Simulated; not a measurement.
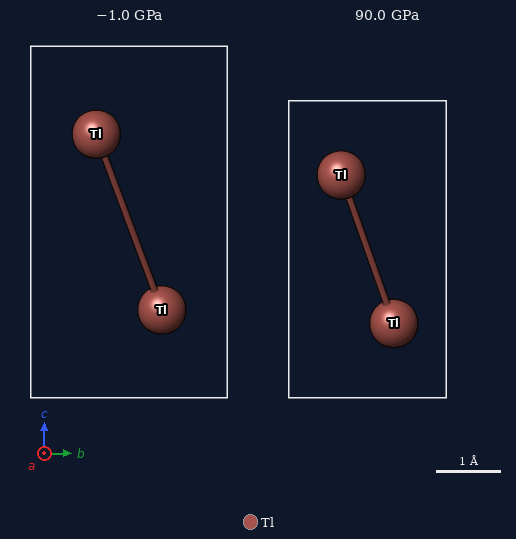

Solid Tl (set up in P6_3/mmc), relaxed (cell and atoms) at several target pressures. The picture shows the first and the last member. Style: ball-and-stick. Shown: the cell of the calculation, along the a axis.

Computed with an electronic-structure code: DFT PBE+D3(BJ), scalar-relativistic, plane waves, PAW. Set-up: plane-wave cutoff 420 eV; k-point mesh 15 × 15 × 8 at −1.0 to 50.0, 18 × 18 × 10 at 90.0 GPa; occupations gaussian; smearing width 0.1 eV; no spin polarisation; cell and atoms relaxed; force threshold 0.008 eV/Å.

```csv
pressure (GPa),volume (Å³/atom),a (Å),c (Å)
−1.0,30.624,3.576,5.532
0.0,29.609,3.535,5.473
1.0,28.778,3.499,5.428
4.0,?,?,?
12.0,23.952,3.233,5.291
25.0,21.430,3.114,5.103
50.0,18.836,2.981,4.894
90.0,16.623,2.865,4.676
```

Question: One row is withheld. What does the calculation give there?

Answer: Murnaghan's form V = V₀(1 + B′P/B₀)^(−1/B′), with V₀ = 29.609 Å³ from the row at zero pressure, fits the other rows with B₀ = 34.4 GPa and B′ = 4.41 (largest miss 0.079 Å³). At 4.0 GPa it gives 29.609 × (1 + 4.41 × 4.0/34.4)^(−1/4.41) = 26.956 Å³ per atom. The calculation gives 26.882 Å³/atom (a = 3.387 Å, c = 5.412 Å). The estimate is 0.074 Å³/atom too high. From the first member to the last: Tl–Tl 3.576 → 2.865 Å, Tl–Tl 3.451 → 2.864 Å.

The whole series:

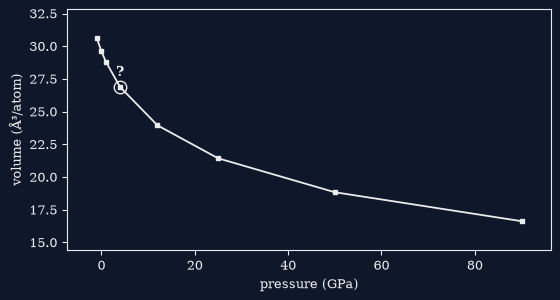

Timing: 8 of the runs behind this (inputs of 2 atoms) took 38 to 79 s of wall time each (median 47 s), on one thread of Arm Neoverse V2 (where recorded). Of these: PBE+D3(BJ) cell relaxation, 38 s. Launch command of the longest: `dft run input.yaml --threads 1 --pin off --max-ram 1331MiB --backend cpu --events-out ev --progress --plain --runs-dir out`. Some hosts were shared, so the times are rough. The program was a development build.
